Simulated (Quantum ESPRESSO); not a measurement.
## A series of single points on ZnSe

System: ZnSe (F-43m, 2 atoms in the cell).
Method: Kohn-Sham DFT of a periodic cell, r2SCAN, SG15 PBE 1.2, no spin polarisation (Quantum ESPRESSO 7.5).

The 7 runs differ only in the geometry, by an even scaling of the cell at fixed fractional positions. The structure derives from an entry of the Crystallography Open Database.

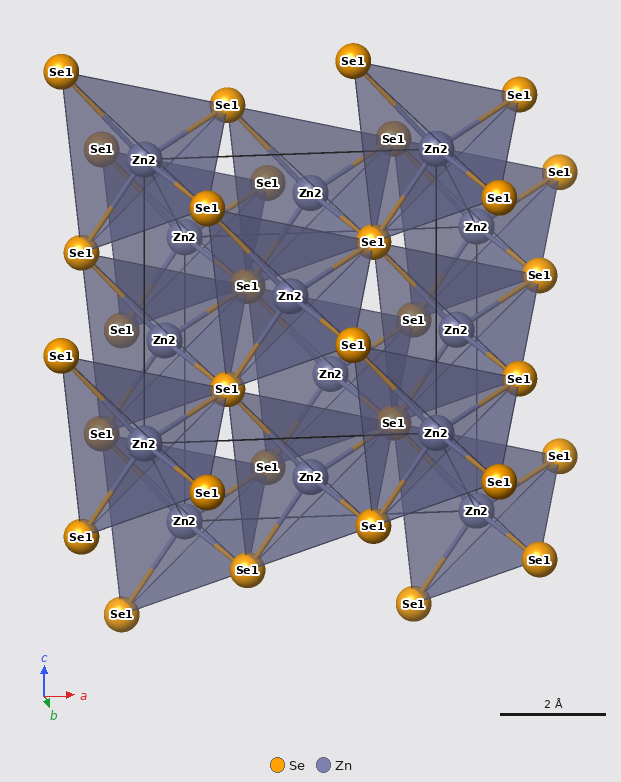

Figure 1. The structure of run 4 (polyhedral view of the cell 4 times as large as that of the calculation, set on its symmetry axes, seen at an oblique angle; polyhedra are completed across the faces of the cell; atoms are numbered from 1 in the order of the input). An atom can appear more than once, as a periodic image.

## Input of run 4
```
&CONTROL
  calculation = 'scf'
  prefix = 'pwscf'
  outdir = './tmp'
  pseudo_dir = './pseudo'
  tstress = .true.
  disk_io = 'nowf'
/
&SYSTEM
  ibrav = 0
  nat = 2
  ntyp = 2
  ecutwfc = 70
  nbnd = 20
  input_dft = 'r2scan'
  occupations = 'smearing'
  smearing = 'fd'
  degauss = 0.00367493
  nosym = .true.
  nr1 = 48
  nr2 = 48
  nr3 = 48
/
&ELECTRONS
  conv_thr = 1d-08
  electron_maxstep = 120
  mixing_beta = 0.5
/
ATOMIC_SPECIES
Se    78.9710 Se_ONCV_PBE-1.2.upf
Zn    65.3800 Zn_ONCV_PBE-1.2.upf
CELL_PARAMETERS angstrom
   0.0000000000    2.8338000000    2.8338000000
   2.8338000000    0.0000000000    2.8338000000
   2.8338000000    2.8338000000    0.0000000000
ATOMIC_POSITIONS crystal
Se     0.7500000000    0.7500000000    0.7500000000
Zn     0.0000000000    0.0000000000    0.0000000000
K_POINTS automatic
6 6 6 0 0 0
```

Command:
```bash
OMP_NUM_THREADS=1 mpirun -n 2 pw.x -nk 2 -in pw.in > pw.out
```

Lattice vectors (Å) and fractional positions of run 4:
```
   0.000000    2.833800    2.833800
   2.833800    0.000000    2.833800
   2.833800    2.833800    0.000000
Se  0.750000  0.750000  0.750000
Zn  0.000000  0.000000  0.000000
```

Run 3 differs from it as follows:
```diff
-   0.0000000000    2.8338000000    2.8338000000
-   2.8338000000    0.0000000000    2.8338000000
-   2.8338000000    2.8338000000    0.0000000000
+   0.0000000000    2.8147806350    2.8147806350
+   2.8147806350    0.0000000000    2.8147806350
+   2.8147806350    2.8147806350    0.0000000000
```

## Results, with one run withheld

```tsv
run	volume per atom (Å³)	free energy per atom, from the lowest run given (meV)	pressure (GPa)	gap on the mesh (eV)
1	21.391	25.45	5.41	2.05
2	21.846	12.46	3.65	1.96
3	22.301	?	?	?
4	22.757	0.20	0.66	1.79
5	23.212	0.00	−0.61	1.70
6	23.667	3.24	−1.75	1.62
7	24.122	9.55	−2.77	1.55
```

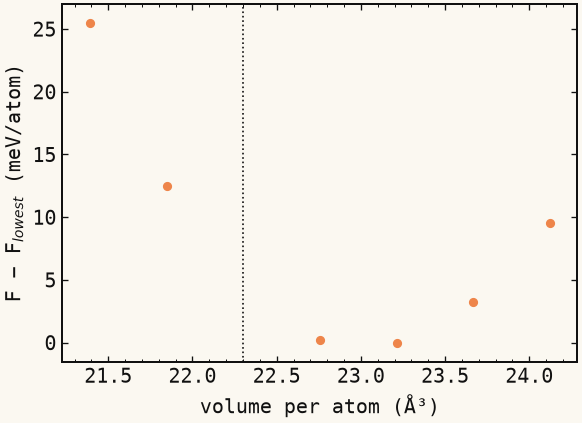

Figure 2. Free energy per atom of the runs given; the dotted line marks run 3.

What should run 3 give?

A cubic polynomial in V^(−2/3) (the Birch–Murnaghan form), fitted to the 6 runs given, misses them by at most 0.01 meV per atom. With x = V^(−2/3) − 0.12437 Å⁻², it reads F = 0.021346 + 1010.6 x + 6.7819e+05 x² + 1.1538e+06 x³ (meV per atom). At run 3 it gives 4.21 meV per atom, and the run itself gives 4.21. The slope of the fit gives a pressure −dF/dV of 2.13 GPa there, and the run prints 2.08 GPa. The two needn't agree exactly: the fit is approximate, and the printed stress is taken on a finite basis. The fit has its minimum at 23.006 Å³ per atom, where V d²F/dV² gives 63.9 GPa: the bulk modulus at this level, since symmetry fixes the shape and the positions. The gap on the mesh goes, without turning, from 2.05 eV in run 1 to 1.55 eV in run 7; run 3 has 1.87 eV. These are gaps of this functional on this mesh, which can miss the band edges; they aren't the measured gap.

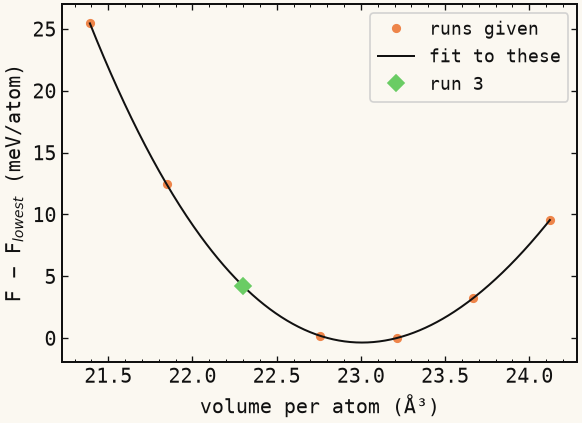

Figure 3. The fit and the withheld run.

## Some lines of the output (run 3)
```
[...]
     total energy              =    -419.44121662 Ry
     total energy              =    -419.44325913 Ry
     total energy              =    -419.44338573 Ry
     total energy              =    -419.44337862 Ry
     total energy              =    -419.44338199 Ry
     total energy              =    -419.44338212 Ry
     total energy              =    -419.44338217 Ry
     total energy              =    -419.44338215 Ry
     total energy              =    -419.44338216 Ry
     the Fermi energy is     8.0131 ev
!    total energy              =    -419.44338216 Ry
     The total energy is F=E-TS. E is the sum of the following terms:
     Computing stress (Cartesian axis) and pressure
          total   stress  (Ry/bohr**3)                   (kbar)     P=       20.80
```

Notes: Further notes kept with the run: potentials made for another functional. Points of doubt noted for this run: potentials made for another functional.

Cost: 7 timed runs behind this (r2SCAN single point; inputs of 2 atoms) took 5.9 to 6.2 min of wall time each (median 6.1 min), on 2 MPI ranks of Arm Neoverse V2. The hosts were shared with other jobs, which can slow a run.
